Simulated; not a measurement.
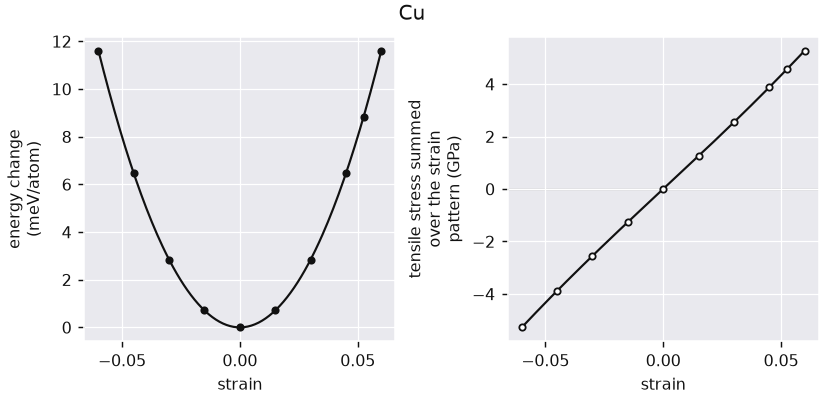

How it was computed, with an electronic-structure code: homogeneous strain of a crystal along one Voigt pattern with engineering shear, fractional coordinates fixed, by plane-wave density functional theory with PAW datasets, free energies less that of the undisturbed cell; scalar-relativistic. Level: PBE, no spin polarisation.

wave cutoff 420 eV; k mesh 30×30×30; occupations Gaussian; smearing width 0.15 eV; k shift (0, 0, 0) (mesh steps); start relaxed; strain pattern (0, 0, 0, 0, 1, 0) (xx yy zz yz xz xy with engineering shear).

The given structure:
```
CELL_PARAMETERS angstrom
-1.47553 1.47553 1.37956
1.47553 -1.47553 1.37956
1.47553 1.47553 -1.37956
ATOMIC_POSITIONS crystal
Cu 0.00000 0.00000 0.00000
```

**Figure.** Energy change and tensile stress summed over the strain pattern against strain for Cu, space group I4/mmm (No. 139).

The points at strain −0.045, −0.015, 0.03 and 0.06 follow from computed ones by symmetry.

The energy rises on both sides of the starting structure, which is therefore the lowest of these points. The energy change is 11.61 meV/atom at strain −0.0600 and 11.61 meV/atom at 0.0600; the lowest computed point is at strain 0.0000 (0.00 meV/atom), and no other minimum shows. The tensile stress summed over the strain pattern rises from −5.3 GPa at strain −0.0600 to 5.3 GPa at 0.0600, and changes sign near 0.000.

Run times: 6 of the runs behind this (PBE single point) took 13 to 48 s of wall time each (median 45 s), on one thread of Intel Xeon Platinum 8488C (Sapphire Rapids). Launch command: `dft run input.yaml --threads 1 --pin off --max-ram 2560MiB --backend cpu --events-out ev --progress --plain --runs-dir out`. The hosts were shared, and the program was a development build.
